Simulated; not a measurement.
Si$_{2}$Mo

Input file:

```
crystal:
  lattice:
    - [4.5854715599, 0.0, 0.0]
    - [-2.29273578, 3.9711348592, 0.0]
    - [0.0, 0.0, 6.5797601]
  atoms:
    - { symbol: Mo, position: [0.5, 0.5, 0.8333333333] }
    - { symbol: Mo, position: [0.0, 0.5, 0.1666666667] }
    - { symbol: Mo, position: [0.5, 0.0, 0.5] }
    - { symbol: Si, position: [0.16387298, 0.32774596, 0.5] }
    - { symbol: Si, position: [0.67225404, 0.83612702, 0.1666666667] }
    - { symbol: Si, position: [0.83612702, 0.16387298, 0.8333333333] }
    - { symbol: Si, position: [0.83612702, 0.67225404, 0.5] }
    - { symbol: Si, position: [0.32774596, 0.16387298, 0.1666666667] }
    - { symbol: Si, position: [0.16387298, 0.83612702, 0.8333333333] }
hamiltonian:
  xc: pbe
  pseudopotentials: { kind: paw }
kpoints:
  mp_grid: { grid: [5, 5, 3] }
scf:
  occupations: { method: fermi_dirac, width: 0.05 }
output:
  forces: true
  stress: true
  eigenvalues: true
  write_density: true
  write_potential: true
  elf: true
  volumetric_format: npy
```

Command:

```sh
dft run input.yaml --threads 4 --pin off --max-ram 11264MiB --backend cpu --events-out ev --progress --plain --runs-dir out
```

Below, planes, directions and counts refer to the conventional cell (a = 4.59 Å, b = 4.59 Å, c = 6.58 Å, α = 90.00°, β = 90.00°, γ = 120.00°).

Space group P6₂22; a cell that goes back to a database of computed crystals (as listed there, or changed since), not necessarily the ambient phase; computed pressure about 3 GPa in this cell.

Level of theory: Kohn-Sham DFT of a periodic cell, PBE, built-in PAW.

Question: What can the converged valence pseudo-density and electron localisation function tell about the bonding?

Answer: Si–Si (2.60 Å): the density is about 0.34 e/Å³ at the midpoint; the ELF peaks at about 0.65 between the atoms.
Si–Mo (2.64 Å): the density is about 0.39 e/Å³ at the midpoint; the ELF peaks at about 0.75 in the valence shell of Si, 0.9 Å from its nucleus, and is about 0.40 at the midpoint.
Si–Si (2.67 Å): the density is about 0.3 e/Å³ at the midpoint; the ELF peaks at about 0.55 in the valence shell of Si, 0.9 Å from its nucleus, and is about 0.50 at the midpoint.

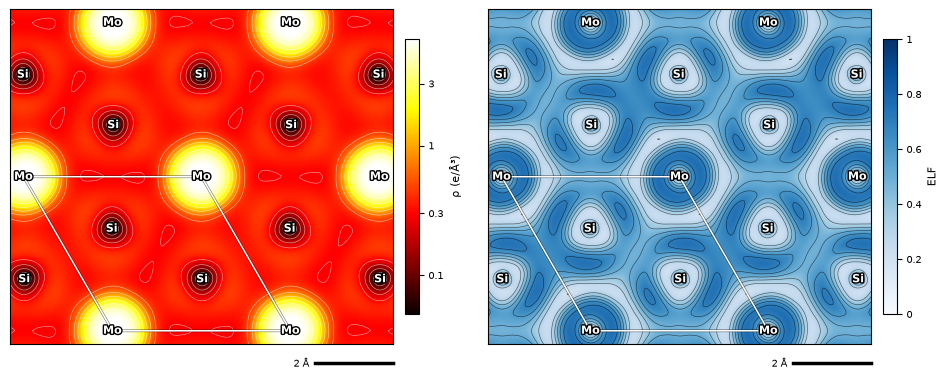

Computed valence pseudo-density and electron localisation function on the (001) plane of the conventional cell, in this order. 

Core electrons are frozen (PAW), and the valence fields are smoothed inside the atomic spheres.

A run of the PBE single point behind this (9 atoms in its input) took 2 s of wall time on 4 threads of Arm Neoverse V1, with a peak memory of 0.41 GiB. The host was shared, and the program was a development build.
